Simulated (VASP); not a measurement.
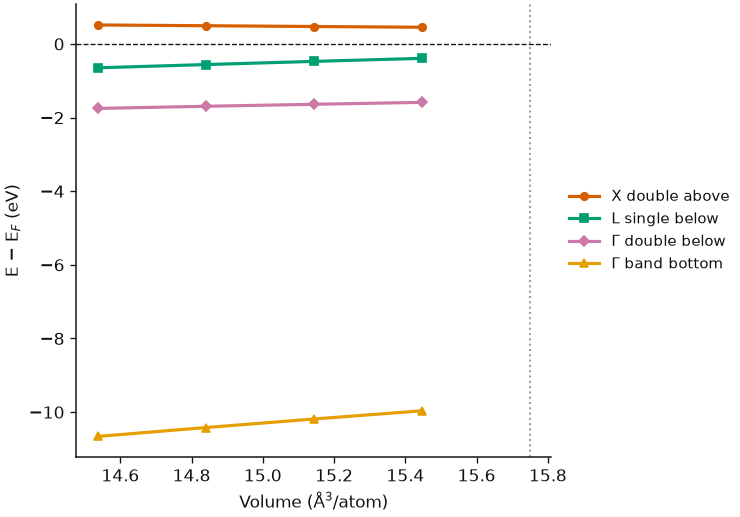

Levels at named k points against volume, from the Fermi level of each run. Each is named by its point, its degeneracy (spin aside) and its side of the Fermi level at the middle volume, where it is the nearest level on that side; the band bottom is the lowest valence level above the core-like shells. One run is left out (dotted line).

System: fcc Pt, space group Fm-3m (No. 225), 1 atom in the primitive cell. The cell is scaled at fixed shape and fractional positions; at the middle volume, cubic a = 3.927 Å. Method: PBE with D3(BJ) dispersion, VASP PAW PBE potentials, release 64 (Pt), no spin polarisation, no spin-orbit coupling, 10×10×10 k mesh, 520 eV cutoff, Fermi-Dirac smearing of 0.05 eV (VASP 6.6.1).

```
       volume  X double above (eV)  L single below (eV)  Γ double below (eV)  Γ band bottom (eV)
14.54 Å³/atom                 0.52                −0.65                −1.75              −10.66
14.84 Å³/atom                 0.50                −0.56                −1.69              −10.42
15.14 Å³/atom                 0.47                −0.47                −1.64              −10.19
15.45 Å³/atom                 0.46                −0.39                −1.59               −9.96
```

> Estimate the levels at 15.75 Å³/atom.

Fits against the logarithm of the volume give +0.44 eV for X double above, −0.31 eV for L single below, −1.53 eV for Γ double below and −9.74 eV for Γ band bottom. The run gives +0.44, −0.31, −1.54 and −9.75 eV; the largest miss is 0.01 eV.

> How does the occupied bandwidth scale with volume?

The Fermi level lies 10.66 eV above the band bottom at the smallest volume and 9.75 eV at the largest, a power law of about V^−1.11.

Spin-orbit coupling is left out, which matters for Pt. The k mesh is thin for a metal, so its Fermi level is uncertain. The Fermi level is that of this mesh and smearing. The pressure runs from 13 to −10 GPa along the series.

Cost: 5 timed runs behind this (PBE+D3(BJ) equation of state) took 4.6 to 5.2 s of wall time each (median 4.8 s), on one MPI rank of Intel Xeon Platinum 8488C (Sapphire Rapids). Launch command: `mpirun -np 1 vasp_std > vasp.out`. The hosts were shared with other jobs.
